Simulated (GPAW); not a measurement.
# FeSi2 (Linzhiite) (P4/mmm) in GPAW: convergence with plane-wave cutoff (eV)

Aim: find how far plane-wave cutoff (eV) must go before the results for FeSi2 (Linzhiite) settle, at LDA. This setting moves, with any that are tied to it; all else stays.

Everything below comes from runs of GPAW 26.7.0. Logs are shortened: lines on timing, memory, paths and dates and some standing lists are left out, and cuts for length are marked. The log counts tension as positive stress, the text compression.

## Step 1: Starting point

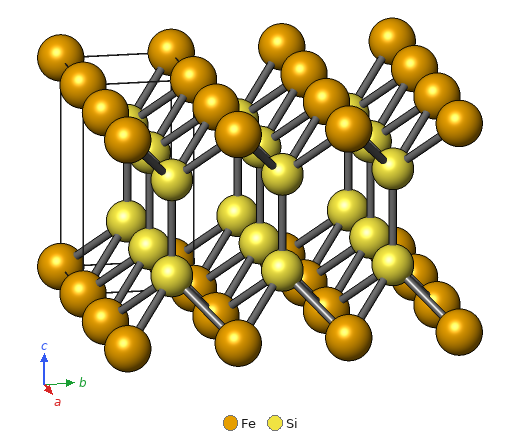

The structure, seen slightly off an axis (iron amber, silicon yellow).

## Step 2: With plane-wave cutoff (eV) 200

run.py

```python
from ase.dft.bandgap import bandgap
from ase.io import read, write
from ase.units import GPa
from gpaw import GPAW, PW

atoms = read('POSCAR')
atoms.set_initial_magnetic_moments([3.0, 0.0, 0.0])

calc = GPAW(mode=PW(200),
            xc='LDA',
            kpts={'size': (8, 8, 4), 'gamma': True},
            occupations={'name': 'fermi-dirac', 'width': 0.05},
            nbands=19,
            convergence={'density': 1e-05, 'energy': 1e-05},
            maxiter=100,
            txt='gpaw.txt')
atoms.calc = calc
energy = atoms.get_potential_energy()
forces = atoms.get_forces()
stress = atoms.get_stress()
calc.write('gs.gpw')
write('result.traj', atoms)
print(f'Energy: {energy:.6f} eV')
print('Forces (eV/A):')
print(forces.round(4))
print('Stress (GPa):', (stress / GPa).round(3))
print('Moments:', calc.get_magnetic_moments().round(3))
print('Fermi level:', round(calc.get_fermi_level(), 4), 'eV')
print(f'Gap: {bandgap(calc)[0]:.4f} eV, direct: {bandgap(calc, direct=True)[0]:.4f} eV')
```

POSCAR

```
FeSi2
1.0
    2.6840000000      0.0000000000      0.0000000000
    0.0000000000      2.6840000000      0.0000000000
    0.0000000000      0.0000000000      5.1280000000
Fe Si
1 2
Direct
    0.0000000000      0.0000000000      0.0000000000
    0.5000000000      0.5000000000      0.7300000000
    0.5000000000      0.5000000000      0.2700000000
```

Potentials or basis: the program's PAW data sets (release 1.2.1) made for this functional, pw.

Run with:

```sh
$ OMP_NUM_THREADS=1 python run.py
```

gpaw.txt:

```text
__  _  _
 | _ |_)|_||  |
 |__||  | ||/\| - 26.7.0

Input parameters:
  mode=PW(ecut=200.0),
  convergence={'density': 1e-05, 'energy': 1e-05},
  kpts=MonkhorstPack(size=(8, 8, 4), gamma=True),
  maxiter=100,
  nbands=19,
  occupations=Occupations(name='fermi-dirac', width=0.05),
  xc=XC(name='LDA')

Diagonalizing LCAO Hamiltonian
Converting LCAO to pw mode
   .------.
  /|      |
 * |      |
 | | Si   |
 | |      |
 | | Si   |
 | .------.
 |/      /
 Fe-----*

Atoms  # Å, Bohr magnetons
|   | symbol |        x |        y |        z |    initial magnetic moments |
|---|--------|----------|----------|----------|-----------------------------|
| 0 |     Fe | 0.000000 | 0.000000 | 0.000000 | ( 0.0000,  0.0000,  3.0000) |
| 1 |     Si | 1.342000 | 1.342000 | 3.743440 | ( 0.0000,  0.0000,  0.0000) |
| 2 |     Si | 1.342000 | 1.342000 | 1.384560 | ( 0.0000,  0.0000,  0.0000) |

Unit cell  # Å
| periodic |        x |        y |        z |  lengths |    angles |
|----------|----------|----------|----------|----------|-----------|
|      yes | 2.684000 | 0.000000 | 0.000000 | 2.684000 | 90.000000 |
|      yes | 0.000000 | 2.684000 | 0.000000 | 2.684000 | 90.000000 |
|      yes | 0.000000 | 0.000000 | 5.128000 | 5.128000 | 90.000000 |

Number of symmetries: 16
Symmetry operations  # r_c * U_cc + t_c -> r_c
|    | kind |            matrix            |
|----|------|------------------------------|
|  0 |  E   |  1, 0, 0,  0, 1, 0,  0, 0, 1 |
|  1 |  σ   |  1, 0, 0,  0, 1, 0,  0, 0,-1 |
|  2 |  σ   |  1, 0, 0,  0,-1, 0,  0, 0, 1 |
|  3 |  C2  |  1, 0, 0,  0,-1, 0,  0, 0,-1 |
|  4 |  σ   |  0, 1, 0,  1, 0, 0,  0, 0, 1 |
|  5 |  C2  |  0, 1, 0,  1, 0, 0,  0, 0,-1 |
|  6 |  C4  |  0, 1, 0, -1, 0, 0,  0, 0, 1 |
|  7 |  S4  |  0, 1, 0, -1, 0, 0,  0, 0,-1 |
[... 144 lines left out ...]
|iter:   2| |  -21.516844 | -1.79 | -0.58 |  +2.9041|
|iter:   3| |  -21.380799 | -2.39 | -0.66 |  +2.2926|
|iter:   4| |  -21.598025 | -2.58 | -0.83 |  +1.4106|
|iter:   5| |  -21.821825 | -2.67 | -1.12 |  +0.4519|
|iter:   6| |  -21.848034 | -3.31 | -1.33 |  +0.3340|
|iter:   7| |  -21.854778 | -3.65 | -1.57 |  +0.2358|
|iter:   8| |  -21.857650 | -4.36 | -2.08 |  +0.1406|
|iter:   9| |  -21.858052 | -5.08 | -2.28 |  +0.1175|
|iter:  10| |  -21.858312 | -5.33 | -2.64 |  +0.0807|
|iter:  11| |  -21.858384 | -5.83 | -3.02 |  +0.0522|
|iter:  12| |  -21.858418c| -5.58 | -3.23 |  +0.0106|
|iter:  13| |  -21.858421c| -6.67 | -3.79 |  +0.0033|
|iter:  14| |  -21.858420c| -7.50c| -4.14 |  -0.0003|
|iter:  15| |  -21.858421c| -7.70c| -4.58 |  -0.0010|
|iter:  16| |  -21.858421c| -7.91c| -4.88 |  -0.0001|
|iter:  17| |  -21.858421c| -9.08c| -5.55c|  -0.0000|

Converged in 17 steps
Energy contributions relative to reference atoms: (reference = -50275.365737)

Energy contributions:
  Kinetic:           9.795923
  Coulomb:          -2.926167
  Zero:              0.077149
  External:          0.000000
  Xc:              -28.798875
  Entropy:          -0.012901
  Spinorbit:         0.000000
  ----------------------------
  Free energy:     -21.864872
  Extrapolated:    -21.858421

dipole moment: (-6.627168, -6.627168, -12.661742)  # |e|*Ang

Total magnetic moment: (0.000000, 0.000000, -0.000045)

Local magnetic moments
|        x |        y |         z |
|----------|----------|-----------|
| 0.000000 | 0.000000 | -0.000040 |  # Fe   0
| 0.000000 | 0.000000 | -0.000001 |  # Si   1
| 0.000000 | 0.000000 | -0.000001 |  # Si   2

Fermi level: 10.396
Eigenvalues  # (at kpt = [0.000, 0.000, 0.000])
| band index |      eig [eV] | occ [0-1] |      eig [eV] | occ [0-1] |
|------------|---------------|-----------|---------------|-----------|
|          0 |        -3.439 |     1.000 |        -3.439 |     1.000 |
|          1 |         1.278 |     1.000 |         1.278 |     1.000 |
|          2 |         2.573 |     1.000 |         2.573 |     1.000 |
|          3 |         7.079 |     1.000 |         7.079 |     1.000 |
|          4 |         8.880 |     1.000 |         8.880 |     1.000 |
|          5 |         8.918 |     1.000 |         8.918 |     1.000 |
[... 8 lines left out ...]
|         14 |        19.972 |     0.000 |        19.972 |     0.000 |
|         15 |        19.972 |     0.000 |        19.972 |     0.000 |
|        ... |               |           |               |           |
|         18 |        24.439 |     0.000 |        24.439 |     0.000 |

No gap
No difference between direct/indirect transitions

Forces  # eV/Ang
|        x |       y |        z |
|----------|---------|----------|
| -0.00000 | 0.00000 |  0.00000 |  # Fe   0
|  0.00000 | 0.00000 | -0.15414 |  # Si   1
|  0.00000 | 0.00000 |  0.15414 |  # Si   2

Stress tensor  # eV/Ang^3
|        x |        y |        z |
|----------|----------|----------|
| 0.302598 | 0.000000 | 0.000000 |
| 0.000000 | 0.302598 | 0.000000 |
| 0.000000 | 0.000000 | 0.314032 |

# Writing to gs.gpw (mode='')
```

stdout:

```text
Energy: -21.858421 eV
Forces (eV/A):
[[-0.      0.      0.    ]
 [ 0.      0.     -0.1541]
 [ 0.      0.      0.1541]]
Stress (GPa): [48.481 48.481 50.314  0.     0.     0.   ]
Moments: [-0. -0. -0.]
Fermi level: 10.3958 eV
Gap: 0.0000 eV, direct: 0.0000 eV
```

Run time: 21 s. Hardware: 1 thread of Arm Neoverse V1, shared host; peak memory 0.13 GiB.

Results:

```
Free energy            : -21.8649 eV
Pressure               : -49.1 GPa
Largest force          : 0.154 eV/Å
Band gap on the k mesh : none (metal or under the smearing width)
Net moment             : 0.00 μB per cell
```

## Step 3: With plane-wave cutoff (eV) 250

Edit run.py of step 2 so:

```diff
@@ -8,3 +8,3 @@
 
-calc = GPAW(mode=PW(200),
+calc = GPAW(mode=PW(250),
             xc='LDA',
```

POSCAR is that of step 2.

Potentials or basis: the program's PAW data sets (release 1.2.1) made for this functional, pw.

Run with:

```sh
$ OMP_NUM_THREADS=1 python run.py
```

Wall time 21 s (1 thread of Arm Neoverse V1, shared host); peak memory 0.13 GiB.

What came out:

```
Free energy            : -23.3099 eV
Pressure               : -7.6 GPa
Largest force          : 0.186 eV/Å
Band gap on the k mesh : none (metal or under the smearing width)
Net moment             : 0.00 μB per cell
```

## Step 4: With plane-wave cutoff (eV) 300

Edit run.py of step 3 so:

```diff
@@ -8,3 +8,3 @@
 
-calc = GPAW(mode=PW(250),
+calc = GPAW(mode=PW(300),
             xc='LDA',
```

POSCAR is that of step 3.

Run with:

```sh
$ OMP_NUM_THREADS=1 python run.py
```

Run time: 27 s. Hardware: 1 thread of Arm Neoverse V1, shared host; peak memory 0.14 GiB.

Results:

```yaml
Free_energy: -23.3802 eV
Pressure: -5.0 GPa
Largest_force: 0.175 eV/Å
Band_gap_on_the_k_mesh: none (metal or under the smearing width)
Net_moment: 0.00 μB per cell
```

## Step 5: With plane-wave cutoff (eV) 350

Edit run.py of step 4 so:

```diff
@@ -8,3 +8,3 @@
 
-calc = GPAW(mode=PW(300),
+calc = GPAW(mode=PW(350),
             xc='LDA',
```

POSCAR is that of step 4.

Run with:

```sh
$ OMP_NUM_THREADS=1 python run.py
```

Run time: 29 s. Hardware: 1 thread of Arm Neoverse V1, shared host; peak memory 0.15 GiB.

Results:

| Quantity | Value |
| --- | --- |
| Free energy | -23.4361 eV |
| Pressure | -6.2 GPa |
| Largest force | 0.165 eV/Å |
| Band gap on the k mesh | none (metal or under the smearing width) |
| Net moment | 0.00 μB per cell |

## Step 6: With plane-wave cutoff (eV) 400

Edit run.py of step 5 so:

```diff
@@ -8,3 +8,3 @@
 
-calc = GPAW(mode=PW(350),
+calc = GPAW(mode=PW(400),
             xc='LDA',
```

POSCAR is that of step 5.

Potentials or basis: the program's PAW data sets (release 1.2.1) made for this functional, pw.

Run with:

```sh
$ OMP_NUM_THREADS=1 python run.py
```

Run time: 36 s. Hardware: 1 thread of Arm Neoverse V1, shared host; peak memory 0.15 GiB.

Results:

| Quantity | Value |
| --- | --- |
| Free energy | -23.5232 eV |
| Pressure | -6.4 GPa |
| Largest force | 0.169 eV/Å |
| Band gap on the k mesh | none (metal or under the smearing width) |
| Net moment | 0.00 μB per cell |

## Step 7: With plane-wave cutoff (eV) 500

Edit run.py of step 6 so:

```diff
@@ -8,3 +8,3 @@
 
-calc = GPAW(mode=PW(400),
+calc = GPAW(mode=PW(500),
             xc='LDA',
```

POSCAR is that of step 6.

Run with:

```sh
$ OMP_NUM_THREADS=1 python run.py
```

Run time: 42 s. Hardware: 1 thread of Arm Neoverse V1, shared host; peak memory 0.17 GiB.

Results (log left out):

```
Free energy            : -23.6177 eV
Pressure               : -4.9 GPa
Largest force          : 0.171 eV/Å
Band gap on the k mesh : none (metal or under the smearing width)
Net moment             : 0.00 μB per cell
```

## Step 8: With plane-wave cutoff (eV) 600

Edit run.py of step 7 so:

```diff
@@ -8,3 +8,3 @@
 
-calc = GPAW(mode=PW(500),
+calc = GPAW(mode=PW(600),
             xc='LDA',
```

POSCAR is that of step 7.

Run with:

```sh
$ OMP_NUM_THREADS=1 python run.py
```

Run time: 52 s. Hardware: 1 thread of Arm Neoverse V1, shared host; peak memory 0.18 GiB.

The run converged. Its results:

```
Free energy            : -23.6301 eV
Pressure               : -4.6 GPa
Largest force          : 0.168 eV/Å
Band gap on the k mesh : none (metal or under the smearing width)
Net moment             : 0.00 μB per cell
```

## Step 9: With plane-wave cutoff (eV) 800

Edit run.py of step 8 so:

```diff
@@ -8,3 +8,3 @@
 
-calc = GPAW(mode=PW(600),
+calc = GPAW(mode=PW(800),
             xc='LDA',
```

POSCAR is that of step 8.

Potentials or basis: the program's PAW data sets (release 1.2.1) made for this functional, pw.

Run with:

```sh
$ OMP_NUM_THREADS=1 python run.py
```

It took 93 s on 1 thread of Arm Neoverse V1, shared host; peak memory 0.22 GiB.

Results (log left out):

```
Free energy            : -23.6557 eV
Pressure               : -4.7 GPa
Largest force          : 0.167 eV/Å
Band gap on the k mesh : none (metal or under the smearing width)
Net moment             : 0.00 μB per cell
```

## Step 10: With plane-wave cutoff (eV) 1000

Edit run.py of step 9 so:

```diff
@@ -8,3 +8,3 @@
 
-calc = GPAW(mode=PW(800),
+calc = GPAW(mode=PW(1000),
             xc='LDA',
```

POSCAR is that of step 9.

Run with:

```sh
$ OMP_NUM_THREADS=1 python run.py
```

It took 96 s on 1 thread of Arm Neoverse V1, shared host; peak memory 0.26 GiB.

It converged, with:

```yaml
Free_energy: -23.6639 eV
Pressure: -4.5 GPa
Largest_force: 0.167 eV/Å
Band_gap_on_the_k_mesh: none (metal or under the smearing width)
Net_moment: 0.00 μB per cell
```

## Step 11: Result

| plane-wave cutoff (eV) | energy less the tightest run, at zero smearing (meV/atom) | pressure (GPa) | largest force (eV/Å) | SCF cycles | CPU time (s) | peak memory (GiB) |
| --- | --- | --- | --- | --- | --- | --- |
| 200 | 599.87 | -49.09 | 0.154 | 17 | 21 | 0.13 |
| 250 | 117.95 | -7.62 | 0.186 | 16 | 21 | 0.13 |
| 300 | 94.53 | -4.97 | 0.175 | 16 | 27 | 0.14 |
| 350 | 75.91 | -6.15 | 0.165 | 16 | 29 | 0.15 |
| 400 | 46.87 | -6.37 | 0.169 | 16 | 36 | 0.15 |
| 500 | 15.38 | -4.92 | 0.171 | 16 | 42 | 0.17 |
| 600 | 11.24 | -4.63 | 0.168 | 16 | 52 | 0.18 |
| 800 | 2.71 | -4.74 | 0.167 | 16 | 93 | 0.22 |
| 1000 | 0.00 | -4.53 | 0.167 | 16 | 96 | 0.26 |

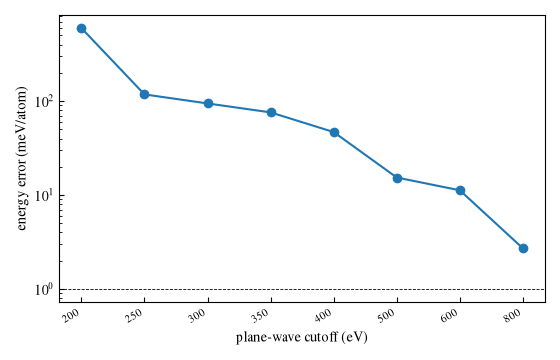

Size of the energy error against the tightest run, which is left out; errors under 0.01 meV/atom are drawn at 0.01, and the dashed line marks 1 meV/atom.

Against the tightest run, the largest force stays within 0.005 eV/Å from 350 on. Not settled before the last step: the energy (to 1 meV/atom), the pressure (to 0.1 GPa). The tightest run that finished is the yardstick and may itself not be fully converged.

Caveats: the starting moments collapsed, and a magnetic state may lie lower.
